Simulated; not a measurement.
## Electronic structure of SiO2 in real space

Input

```
crystal:
  lattice:
    - [2.5524480285, -4.420969669, 0.0]
    - [0.0, 0.0, -5.5846859256]
    - [7.6573440855, 4.420969669, 0.0]
  atoms:
    - { symbol: Si, position: [0.25, 0.0, 0.25] }
    - { symbol: Si, position: [0.75, 0.0, 0.75] }
    - { symbol: Si, position: [0.75, 0.6666666667, 0.25] }
    - { symbol: Si, position: [0.25, 0.6666666667, 0.75] }
    - { symbol: Si, position: [0.5, 0.3333333333, 0.0] }
    - { symbol: Si, position: [0.0, 0.3333333333, 0.5] }
    - { symbol: O, position: [0.0, 0.8333333333, 0.2079633241] }
    - { symbol: O, position: [0.5, 0.8333333333, 0.7079633241] }
    - { symbol: O, position: [0.6880550138, 0.5, 0.1039816621] }
    - { symbol: O, position: [0.1880550138, 0.5, 0.6039816621] }
    - { symbol: O, position: [0.1880550138, 0.1666666667, 0.3960183379] }
    - { symbol: O, position: [0.6880550138, 0.1666666667, 0.8960183379] }
    - { symbol: O, position: [0.5, 0.8333333333, 0.2920366759] }
    - { symbol: O, position: [0.0, 0.8333333333, 0.7920366759] }
    - { symbol: O, position: [0.8119449862, 0.5, 0.3960183379] }
    - { symbol: O, position: [0.3119449862, 0.5, 0.8960183379] }
    - { symbol: O, position: [0.3119449862, 0.1666666667, 0.1039816621] }
    - { symbol: O, position: [0.8119449862, 0.1666666667, 0.6039816621] }
basis:
  ecutwfc: 420
kpoints:
  mp_grid: { grid: [5, 4, 3] }
hamiltonian:
  xc: pbe
scf:
  occupations: { method: gaussian, width: 0.05 }
output:
  forces: true
  stress: true
  eigenvalues: true
  write_density: true
  write_potential: true
  elf: true
  volumetric_format: npy
```

Launched as:

```sh
dft run input.yaml --threads 2 --pin off --max-ram 5120MiB --backend cpu --events-out ev --progress --plain --runs-dir out
```

Space group P6₂22.

Level of theory: DFT PBE, scalar-relativistic, plane waves, PAW.

In a PAW calculation such maps are meaningful between the atoms, not at the nuclei.

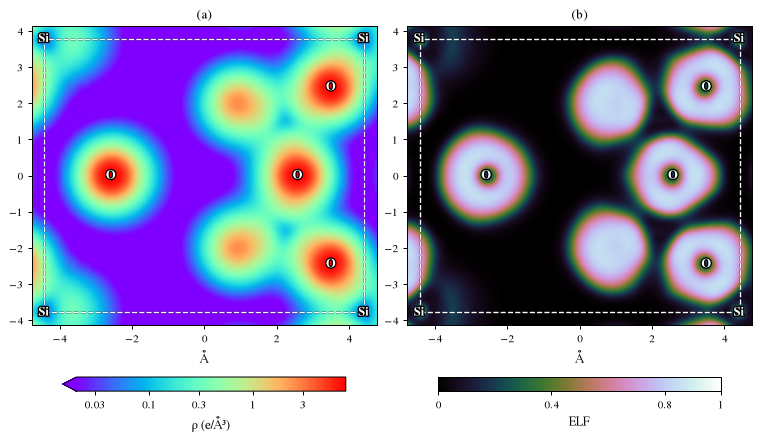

Figure 1. (a) valence pseudo-density; (b) ELF on the (110) plane of the calculation cell.

Q: What do the fields say about this system?

A: The plane passes through Si and O nuclei.
Atoms just off the plane (Si, 0.3 Å away and O, 0.5 Å away) can leave unmarked features too.
Si–O (1.62 Å): ρ at the midpoint is about 1.2 e/Å³; the ELF peaks at about 0.85 between the atoms, as expected for a short, strongly polar bond.
Between the atoms the lowest density in this plane is 0.006 e/Å³.
The ELF also peaks beside O, away from the bonds: lone-pair regions.

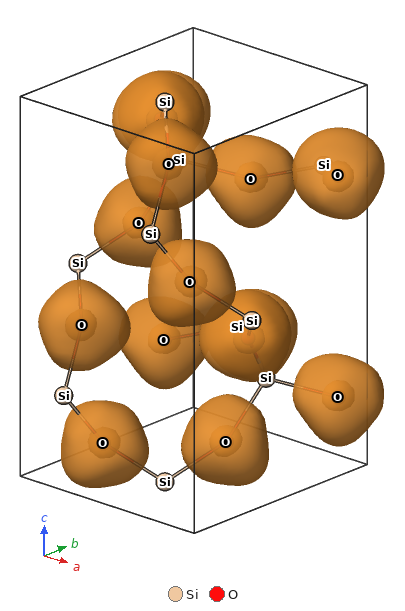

Figure 2. Isosurface of the electron localisation function at 0.65 (orange), seen at an oblique angle. Core shells and regions of very low density are left out. Sticks mark near contacts.

Q: Where are the electrons localised?

A: The ELF exceeds this value in twelve regions on O in which the atom's valence shell and bonds are merged, counted in one cell of 18 atoms. Any copies at cell faces, edges or corners count once.

Q: Does the calculation give a band gap?

A: It is gapped, with a Kohn–Sham gap of 5.6 eV on the k-point mesh, an upper bound to the gap of this method.

Cost: the PBE single point behind this (18 atoms in its input) took 18 s of wall time on 2 threads of Arm Neoverse V2, with a peak memory of 0.61 GiB. The host was shared with other jobs. The program was a development build.
